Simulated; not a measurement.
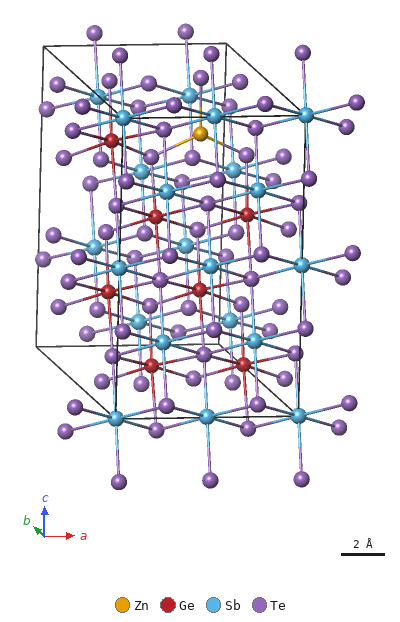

Fig. 1: The structure (ball-and-stick view of the cell of the calculation, seen slightly off an axis; bonded neighbours outside the cell are drawn too). An atom can appear more than once, as a periodic image.

# Single-point calculation of ZnGe$_{7}$Sb$_{16}$Te$_{32}$ (charge −1) (part 1 of 3)

- system: ZnGe$_{7}$Sb$_{16}$Te$_{32}$ (defect cell, 56 atoms in the cell, total charge −1)
- method: DFT PBE, scalar-relativistic, plane waves, PAW, spin-polarised

The structure derives from a Materials Project entry.

### What the program printed
```
Engine: dft, aarch64-unknown-linux-gnu
Pseudopotentials: kind: paw
Pseudopotential: Zn, paw, valence charge 12, recommended cutoff 420 eV (normal), Zn.paw
Pseudopotential: Ge, paw, valence charge 14, recommended cutoff 420 eV (normal), Ge.paw
Pseudopotential: Sb, paw, valence charge 15, recommended cutoff 420 eV (normal), Sb.paw
Pseudopotential: Te, paw, valence charge 16, recommended cutoff 420 eV (normal), Te.paw
Functional definition: PBE
  parameter kappa = 0.804
  parameter beta = 0.06672455060314922
  exchange = pbe_x(kappa = kappa, mu = beta*pi^2/3)
  correlation = pbe_c(beta = beta)
Crystal: 56 atoms, lattice volume = 1788.092 Å³
Basis set: ecut = 420 eV, 34933 PW (Γ), exchange–correlation on 120×192×200 points (8 copies of the dense FFT grid, shifted against one another)
Bands: 519, of which v1, the nominal top of the filled ones, is band 432 counted from 1 (431 counted from 0)
Symmetry: 1 space group operations
Space group: P1 (ITA 1), of the structure as read, at distance tolerance 1.2e-4 Å
Magnetic group: BNS 1.1 (UNI 1), of the structure as read, at distance tolerance 1.2e-4 Å
k-points: 2
Non-local potential: Zn, projectors of the file, l = 0: 2, l = 1: 2, l = 2: 3, l = 3: 1
Non-local potential: Ge, projectors of the file, l = 0: 2, l = 1: 2, l = 2: 3, l = 3: 1
Non-local potential: Sb, projectors of the file, l = 0: 2, l = 1: 2, l = 2: 2, l = 3: 2
Non-local potential: Te, projectors of the file, l = 0: 2, l = 1: 2, l = 2: 2, l = 3: 2
PAW form: soft (Blöchl's): semilocal exchange-correlation on the pseudo side does not see the compensation charge
PAW one-centre angular grid: Zn, 590 points (default); XC on 64 Gauss nodes
PAW one-centre angular grid: Ge, 590 points (default); XC on 64 Gauss nodes
PAW one-centre angular grid: Sb, 590 points (default); XC on 64 Gauss nodes
PAW one-centre angular grid: Te, 590 points (default); XC on 64 Gauss nodes
Initial density: superposition of atomic densities (chi_scale 0.1, normalization cell, long waves kept (reshape's long-wave potential 0.21 eV rms))
Starting moments: Σ|m| = 0.8 μB on 4 of 56 sites
Initial wavefunctions: pseudopotential atomic-orbital guess
Functional: x = pbe(κ = 0.804, μ = 0.2195149727645171), c = pbe(β = 0.06672455060314922)
iter 1 solved again at ethr=2.86e-3 eV; its pass at ethr=3.10e-3 eV (dr2=2.47e1 eV) is discarded
SCF iter   1: F=—  HF=-360494.513066 eV  |F-HF|=—  |Δ(HF+E_count)|=         —  Δρ=9.87e-3 (↑8.73e-3 ↓9.87e-3)  dr2=2.46e1  dr2_m=1.54e-1  M=0.078 μB ∫|m|=0.120 μB  β_m=0.30  ethr=2.86e-3  ⟨swp⟩=2.5  Hψ=10101  notcnv=0
preconditioner: auto → Kerker (q_TF=auto, 2.416 Å⁻¹)  [metal: Δε(μ)=0.031 eV  Ē_g=8.338 eV  σ=0.050 eV  W_gap=0.33  n_scr=430 (ndim 8)  ℏωp=15.5 eV  f_vac=0.008  D(μ)=19.52/eV (n_scr^D=78)]
spin=Collinear: Kerker preconditioning applied to the charge; magnetization (m = ρ↑ − ρ↓) channel mixes plain (no charge-response kernel on spin).
SCF iter   2: F=—  HF=-360493.404279 eV  |F-HF|=—  |Δ(HF+E_count)|=    1.11e0  Δρ=7.31e-3 (↑6.73e-3 ↓7.31e-3)  dr2=1.61e1  dr2_m=7.69e-2  M=0.039 μB ∫|m|=0.074 μB  β_m=0.30  ethr=2.85e-3  ⟨swp⟩=1.0  Hψ=2076  notcnv=0
SCF iter   3: F=—  HF=-360491.801127 eV  |F-HF|=—  |Δ(HF+E_count)|=    1.60e0  Δρ=2.89e-3 (↑2.89e-3 ↓2.34e-3)  dr2=1.83e0  dr2_m=3.81e-2  M=0.028 μB ∫|m|=0.073 μB  β_m=0.30  ethr=1.86e-3  ⟨swp⟩=3.5  Hψ=3902  notcnv=0  defer=85
SCF iter   4: F=—  HF=-360491.720204 eV  |F-HF|=—  |Δ(HF+E_count)|=   8.09e-2  Δρ=1.85e-3 (↑1.81e-3 ↓1.85e-3)  dr2=1.11e0  dr2_m=1.92e-2  M=0.023 μB ∫|m|=0.046 μB  β_m=0.30  ethr=2.13e-4  ⟨swp⟩=2.0  Hψ=2367  notcnv=0  defer=194
SCF iter   5: F=—  HF=-360491.601546 eV  |F-HF|=—  |Δ(HF+E_count)|=   1.19e-1  Δρ=1.25e-3 (↑1.06e-3 ↓1.25e-3)  dr2=3.07e-1  dr2_m=9.66e-3  M=0.018 μB ∫|m|=0.041 μB  β_m=0.30  ethr=1.28e-4  ⟨swp⟩=2.0  Hψ=2299  notcnv=0  defer=236
SCF iter   6: F=—  HF=-360491.566785 eV  |F-HF|=—  |Δ(HF+E_count)|=   3.48e-2  Δρ=9.94e-4 (↑9.94e-4 ↓9.94e-4)  dr2=9.93e-2  dr2_m=4.82e-3  M=0.016 μB ∫|m|=0.031 μB  β_m=0.30  ethr=3.56e-5  ⟨swp⟩=2.2  Hψ=2417  notcnv=0  defer=298
SCF iter   7: F=—  HF=-360491.567338 eV  |F-HF|=—  |Δ(HF+E_count)|=   5.53e-4  Δρ=5.82e-4 (↑5.56e-4 ↓5.82e-4)  dr2=2.08e-2  dr2_m=2.43e-3  M=0.013 μB ∫|m|=0.025 μB  β_m=0.30  ethr=1.15e-5  ⟨swp⟩=2.0  Hψ=3580  notcnv=0  defer=298
Mixer restart at iter 7: flushing history
spin-set hold released at iteration 7 (site moments contracting): the magnetisation degrees of freedom join the quasi-Newton model from the next iteration; the mixer history was flushed
SCF iter   8: F=—  HF=-360491.563657 eV  |F-HF|=—  |Δ(HF+E_count)|=   3.68e-3  Δρ=4.19e-4 (↑3.84e-4 ↓4.19e-4)  dr2=1.58e-2  dr2_m=1.22e-3  M=0.011 μB ∫|m|=0.021 μB  β_m=0.55  ethr=2.41e-6  ⟨swp⟩=2.0  Hψ=1916  notcnv=0  defer=298
SCF iter   9: F=—  HF=-360491.562769 eV  |F-HF|=—  |Δ(HF+E_count)|=   8.88e-4  Δρ=1.05e-4 (↑1.04e-4 ↓1.05e-4)  dr2=6.58e-3  dr2_m=3.26e-5  M=0.006 μB ∫|m|=0.010 μB  β_m=0.66  ethr=1.83e-6  ⟨swp⟩=2.2  Hψ=2792  notcnv=0  defer=298
SCF iter  10: F=—  HF=-360491.563169 eV  |F-HF|=—  |Δ(HF+E_count)|=   4.00e-4  Δρ=6.19e-5 (↑6.19e-5 ↓5.43e-5)  dr2=2.73e-3  dr2_m=3.55e-6  M=0.003 μB ∫|m|=0.004 μB  β_m=0.68  ethr=7.63e-7  ⟨swp⟩=2.0  Hψ=2150  notcnv=0  defer=298
SCF iter  11: F=—  HF=-360491.563205 eV  |F-HF|=—  |Δ(HF+E_count)|=   3.63e-5  Δρ=6.05e-5 (↑4.45e-5 ↓6.05e-5)  dr2=1.03e-3  dr2_m=3.92e-6  M=0.001 μB ∫|m|=0.002 μB  β_m=0.69  ethr=3.16e-7  ⟨swp⟩=2.0  Hψ=2210  notcnv=0  defer=298
SCF iter  12: F=—  HF=-360491.563164 eV  |F-HF|=—  |Δ(HF+E_count)|=   4.14e-5  Δρ=4.07e-5 (↑4.07e-5 ↓3.50e-5)  dr2=3.07e-4  dr2_m=3.38e-7  M=-0.001 μB ∫|m|=0.002 μB  β_m=0.59  ethr=1.19e-7  ⟨swp⟩=2.0  Hψ=2286  notcnv=0  defer=298
SCF iter  13: F=—  HF=-360491.563096 eV  |F-HF|=—  |Δ(HF+E_count)|=   6.78e-5  Δρ=1.48e-5 (↑1.42e-5 ↓1.48e-5)  dr2=6.31e-5  dr2_m=1.26e-7  M=-0.001 μB ∫|m|=0.002 μB  β_m=0.79  ethr=3.56e-8  ⟨swp⟩=2.0  Hψ=2216  notcnv=0  defer=298
SCF iter  14: F=—  HF=-360491.562836 eV  |F-HF|=—  |Δ(HF+E_count)|=   2.60e-4  Δρ=4.12e-6 (↑4.11e-6 ↓4.12e-6)  dr2=4.61e-6  dr2_m=1.49e-9  M=-0.000 μB ∫|m|=0.001 μB  β_m=0.90  ethr=7.31e-9  ⟨swp⟩=2.0  Hψ=2454  notcnv=0  defer=299
SCF iter  15: F=—  HF=-360491.562837 eV  |F-HF|=—  |Δ(HF+E_count)|=   9.55e-7  Δρ=1.97e-6 (↑1.97e-6 ↓1.89e-6)  dr2=4.26e-7  dr2_m=6.46e-10  M=-0.000 μB ∫|m|=0.000 μB  β_m=0.95  ethr=5.34e-10  ⟨swp⟩=2.0  Hψ=2536  notcnv=0  defer=299
SCF iter  16: F=-360491.562837 eV  HF=-360491.562837 eV  |F-HF|=4.98e-8  |Δ(HF+E_count)|=   1.86e-7  Δρ=6.32e-7 (↑6.32e-7 ↓6.00e-7)  dr2=8.71e-8  dr2_m=7.59e-11  M=-0.000 μB ∫|m|=0.000 μB  ethr=1.16e-11  ⟨swp⟩=11.5  Hψ=11612  notcnv=0
SCF 1 converged in 16 iterations: F = -360491.562837 eV  dr2 = 8.71e-8
  greatest PAW one-centre occupation: 0.998 electrons in one spin orbital (limit 2), on the Ge atom at site 2 (counted from 0), in its partial waves of l = 2
```

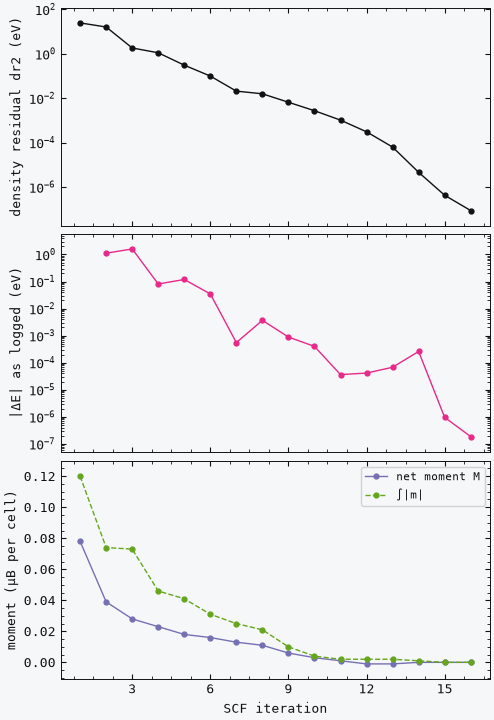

Fig. 2: Convergence of the self-consistent field: density residual dr2, size of the energy change and magnetic moment against the SCF iteration. The residual falls at every step. The net moment stays at 0.0 μB per cell, and ∫|m| falls to zero.

```
WARN: the starting moments were not kept: the SCF closed with an absolute magnetisation of 9.5e-5 μB, where they sum to 0.8 μB in size (4 sites). That is at most 0.1 of that sum. Measured as dr2_m measures the in/out step, that magnetisation stands 3.8e-11 eV from none, at or under the dr2_threshold of 1.0e-7 eV: it is no larger than a step whose dr2_m would equal this threshold. The system may hold no moment; this SCF shows only that its start led to no more than that. To try another start: raise the starting moments (crystal.atoms[].spin, magnetization.per_species, magnetization.initial_magnetization, or on a non-collinear deck that types none of these the spinor_matrix: blocks that start its atoms; where the total moment is fixed, keep their sum and leave initial_magnetization as it is; typed ones take the place of any that the run laid by itself, positive ones on a crystal's lanthanoids without a Hubbard term where scf.initial_density.shell_occupations: [] is typed) or, if the notice of its spin-set hold's release reads "site moments contracting" or "site moments show no strong build", lengthen the hold (scf.mixing.spin_hold: { on: { confirm: 4 } }). Each may lead to a state that holds a moment. A second SCF, from the converged charge density, with the starting moments and any scf.initial_density.shell_occupations laid on it anew, would have followed, and was not run: the deck does not ask for one (magnetization.retry_lost_moments is false, the default). To let it run, set magnetization.retry_lost_moments: true and run the deck again, where that key's refused combinations let it; where memory then withholds it, that run's warning says so.
SCF converged after 16 iterations
Magnetization: -0.0001 μB (431.5000 up, 431.5000 down)
Absolute magnetization: 0.0001 μB (∫|ρ↑−ρ↓|, with the PAW one-centre terms)
Spin contamination: 0.0000 ħ² per cell (⟨S²⟩ above its minimum at these occupations)
Per-site moments (μB) at R_I (Å): [(-7.564976887826301e-7, 1.088820490698391), (-9.835139433259282e-7, 1.1708309704038597), (-3.5956932927317573e-7, 1.171786995253412), (-1.1782107285255636e-6, 1.1688219455201054), (-1.8153537371105207e-6, 1.1717009023681042), (-1.1075527077751834e-6, 1.1742420791639014), (-3.173260702394641e-7, 1.170897305166709), (-1.2801484311522521e-6, 1.1761997624729823), (-7.970007952149956e-7, 1.2386369492017166), (-7.179643392089118e-7, 1.2311024970815625), (-8.420462371862548e-7, 1.2359258806165783), (-5.611312556314433e-7, 1.2370376663112994), (-7.12343043316923e-7, 1.2395162055304965), (-1.0001090313097174e-6, 1.2274479810117518), (-8.020140542063858e-7, 1.2426968684439563), (-7.803236367914572e-7, 1.2363405497203115), (-9.533712342047952e-7, 1.2475658272333154), (-9.886806296212606e-7, 1.2438780896153296), (-2.0375464844983354e-6, 1.247421106176087), (-1.238758252678329e-6, 1.2448108471631245), (-8.003594475019618e-7, 1.2388998190785658), (-1.6400852951131508e-6, 1.2541531836908013), (-1.6856548201985484e-6, 1.2417846336495628), (-1.7382410161403367e-6, 1.2449798211217216), (1.2123027280157224e-6, 1.089408671455733), (-2.3482736231364733e-7, 1.1740796030779557), (-6.369972025279015e-7, 1.170897305166709), (1.4062295820719406e-6, 1.0936594678702887), (1.4491639851300413e-6, 1.088820490698391), (-2.8624337381034293e-7, 1.1708309704038597), (-3.287329830192138e-7, 1.171786995253412), (-3.627645587067492e-8, 1.1688219455201054), (-4.881590225463172e-7, 1.2370376663112994), (-1.5568375275814404e-6, 1.2407220002841681), (-9.224537556125567e-7, 1.235968939770171), (-9.798999099135677e-7, 1.244664254422494), (-9.9802111964096e-7, 1.2413278552100968), (-1.1602854817429198e-6, 1.2274479810117518), (-1.3063591676716161e-6, 1.2359258806165783), (-6.240098382641081e-7, 1.2363405497203115), (1.529469721706357e-7, 1.300406280471651), (1.143619942201856e-7, 1.299858772977806), (2.0793036670635233e-7, 1.298027238649405), (6.703023287859736e-8, 1.2987952323708851), (1.8595703636868795e-7, 1.294915256027013), (1.8082968696430938e-7, 1.2886113437061482), (-2.291183861449452e-8, 1.3043405576398035), (9.791597267311249e-8, 1.301523783208761), (3.0414700170947015e-7, 1.246631204674931), (2.4525347224496606e-7, 1.2388998190785658), (4.771070378359623e-7, 1.2438780896153296), (4.78721827120012e-7, 1.2417846336495628), (3.296586525979766e-7, 1.2449798211217216), (1.1850822811728644e-7, 1.2401278526423887), (3.654473038316831e-7, 1.2459786247100895), (4.3816793456761423e-7, 1.2418297188799434)]
Free energy (F): -360491.562837 eV
Harris-Foulkes:  -360491.562837 eV  (|F-HF|=4.98e-8)
Internal energy: -360491.535082 eV  (E = F + TS)
E sigma→0 (E₀):  -360491.548960 eV
Entropy (-TS):   -0.027756 eV (-0.496 meV/atom)
Fermi energy:    9.114477 eV
--- Per-component energies (eV) ---
  E_band       = -12431.771639
  E_kinetic    = 9962.639185
  E_local      = -87160.490485  (includes V_loc(G=0)·N_el)
  E_nonlocal   = -637.644123
  E_hartree    = 46659.618610
  E_xc         = -6854.323276
  E_vxc        = -5366.800132  (∫ρ·V_xc dr)
  E_paw        = -238307.688823  (= ΣΔE_a)
  E_vpaw       = -22548.701853  (= ΣTr[D̂ρ^β])
  E_aug_tail   = -0.004055  (compensation charges beyond the density's cutoff)
  E_ewald      = -84153.642115
  E_smearing   = -0.027756  (= −TS)
  E_closure    = 0.000000  (closes the sum)
  E_deformation_potential = -13.568372  (in the stress; not in F)
  Σ components = -360491.562837   (vs F -360491.562837, Δ=0.00e0)
--- Forces (eV/Å), atoms counted from 1 ---
  atom   1  Zn    -0.01153832    -0.02059055     0.02625396
  atom   2  Ge     0.00250683     0.03048521     0.02986336
  atom   3  Ge     0.00655385     0.02600013     0.04737455
  atom   4  Ge     0.04373235     0.05196554     0.01370028
  atom   5  Ge     0.04764983    -0.01576728     0.00826483
  atom   6  Ge     0.01881982     0.00275996     0.04287322
  atom   7  Ge     0.02452478     0.00358545     0.01589176
  atom   8  Ge    -0.02306707     0.02231321     0.03878920
  atom   9  Sb    -0.04814008    -0.01851698     0.02020362
  atom  10  Sb     0.02733762     0.03361545     0.06913461
  atom  11  Sb    -0.01477070    -0.02038508     0.04458139
  atom  12  Sb    -0.02926530     0.03764270     0.06585146
  atom  13  Sb     0.02908803     0.01298964     0.04058379
  atom  14  Sb    -0.05558514    -0.01778044     0.09965813
  atom  15  Sb    -0.00520462     0.01175332     0.08461953
  atom  16  Sb    -0.05130227     0.01195201     0.09511662
  atom  17  Sb     0.03675597     0.02366645    -0.03546144
  atom  18  Sb     0.01385044     0.00382449    -0.02979378
  atom  19  Sb     0.00106101     0.01447257    -0.01691601
  atom  20  Sb     0.00274050    -0.00015562    -0.03934194
  atom  21  Sb    -0.00420847    -0.00927415    -0.01999051
  atom  22  Sb     0.02110661     0.02054252    -0.05673463
  atom  23  Sb     0.02298542     0.02755310    -0.03277693
  atom  24  Sb     0.00666839    -0.00296318    -0.07955207
  atom  25  Te     0.01306726     0.03474182     0.01602324
  atom  26  Te    -0.00904505     0.00264157     0.01187964
  atom  27  Te    -0.02836624    -0.02072067     0.06091703
  atom  28  Te    -0.00608482    -0.04072946    -0.00978512
  atom  29  Te    -0.03469355     0.04387015    -0.02401343
  atom  30  Te    -0.01078634    -0.01682053     0.03387684
  atom  31  Te    -0.00463723    -0.01644422     0.01528876
  atom  32  Te    -0.00188238     0.01677424     0.04098111
  atom  33  Te     0.02622142     0.01879244    -0.00719518
  atom  34  Te     0.00328542    -0.04018563    -0.11426632
  atom  35  Te     0.03319805    -0.04758204    -0.06411703
  atom  36  Te     0.02286599    -0.02747208    -0.11498136
  atom  37  Te    -0.03299171    -0.02300723    -0.09456704
  atom  38  Te     0.01909924     0.00212602    -0.04513833
  atom  39  Te    -0.01034183    -0.00000132    -0.11811393
  atom  40  Te     0.04198723    -0.02099237    -0.07671581
  atom  41  Te     0.01097446    -0.01880685     0.01448800
  atom  42  Te    -0.00628439    -0.00129688     0.01546521
  atom  43  Te     0.00253730    -0.00314334     0.03070030
  atom  44  Te     0.00909704    -0.01989800    -0.02150720
  atom  45  Te    -0.00696977    -0.00601275    -0.00500911
  atom  46  Te    -0.00307014     0.02612459     0.03538210
  atom  47  Te    -0.01008666    -0.00320571     0.00081397
  atom  48  Te     0.03407640    -0.01871445     0.00651785
  atom  49  Te    -0.00983971     0.01517107     0.04890782
  atom  50  Te    -0.01158792    -0.02497092     0.02986981
  atom  51  Te    -0.01414889    -0.00871645    -0.01109167
  atom  52  Te    -0.00620110    -0.02960429    -0.03367984
  atom  53  Te    -0.01559690     0.01030816     0.04054096
  atom  54  Te    -0.02333111    -0.01124236    -0.03967769
  atom  55  Te    -0.01974143     0.00423440    -0.02853153
  atom  56  Te    -0.01302090    -0.00490752    -0.02547460
  max |Σ_I F_I| component: 1.95e-5 eV/Å
--- Band table (eV) ---
  k-point 0 ↑: bands = ["-28.3082", "-28.3071", "-28.3068", "-28.3063", "-28.3055", "-28.3053", "-28.3049", "-28.3048", "-28.3037", "-28.3034", ... 309 levels left out ..., "-0.1197", "0.6877", "0.6980", "0.7232", "0.7309", "0.7368", "0.7588", "1.2852", "1.4576", "1.4874", "1.6339", "1.6370", "1.6619", "1.6675", "1.8463", "2.2261", "3.1971", "3.2178", "3.3007", "3.8307", "3.8442", "3.8779", "3.9014", "3.9900", "4.2679", "4.2783", "4.3208", "4.5028", "4.5191",
      "4.6046", "4.6346", "4.7168", "4.7432", "4.7765", "4.7970", "4.8137", "4.8906", "4.9041", "4.9455", "4.9606", "5.1061", "5.1407", "5.1492", "5.2907", "5.3203", "5.3587", "5.3774", "5.3909", "5.4822", "5.5454", "5.5822", "5.6027", "5.6266", "5.6859", "5.7041", "5.7308", "5.7975", "5.8080", "5.9062", "5.9279", "5.9856", "6.0623", "6.0865", "6.1499", "6.1862", "6.2590", "6.2931", "6.3286", "6.4304",
      "6.4713", "6.4915", "6.5936", "6.6295", "6.6648", "6.6988", "6.7555", "6.7659", "6.7960", "6.8090", "6.8483", "6.8655", "6.9031", "6.9567", "7.0161", "7.0257", "7.0851", "7.1307", "7.1732", "7.1848", "7.3435", "7.3479", "7.3684", "7.3714", "7.4246", "7.4351", "7.4506", "7.4587", "7.4969", "7.5128", "7.5621", "7.6904", "7.7086", "7.7162", "7.7451", "7.8597", "7.9445", "7.9557", "8.0187", "8.0997",
      "8.2115", "8.2620", "8.6001", "9.1072", "9.1218", "9.2231", "9.2452", "9.4324", "9.5112", "9.5319", "9.6415", "9.6611", "9.6801", "9.6899", "9.7521", "9.7722", "9.8551", "9.9050", "9.9248", "9.9393", "9.9665", "9.9840", "9.9922", "10.0759", "10.0931", "10.1027", "10.1280", "10.2067", "10.2282", "10.3998", "10.5205", "10.5730", "10.5919", "10.6148", "10.7209", "10.7547", "10.8536", "10.8872", "10.9922", "11.0360",
      "11.1127", "11.2376", "11.2495", "11.3184", "11.3311", "11.3676", "11.3816", "11.4153", "11.4277", "11.5375", "11.5728", "11.5893", "11.6263", "11.6392", "11.6996", "11.7287", "11.7945", "11.8251", "11.8439", "11.9364", "11.9735", "12.1034", "12.2364", "12.2960", "12.3137", "12.3520", "12.4030", "12.5441", "12.6608", "12.6960", "12.7277", "12.7434", "12.8969", "12.9358", "12.9899", "13.0759", "13.1916", "13.2261", "13.2592", "13.3216",
      "13.3471", "13.4371", "13.4581", "13.5250", "13.5947", "13.6974", "13.7250", "13.7788", "13.8763", "13.9295", "13.9523"]
```

The run behind this (56 atoms in its input) took 2.4 min of wall time on 8 threads of Arm Neoverse V2, with a peak memory of 12 GiB. Launch command: `dft run input.yaml --threads 8 --pin off --max-ram 16384MiB --backend cpu --events-out ev --progress --plain --runs-dir out`. The host was shared with other jobs. The program was a development build.
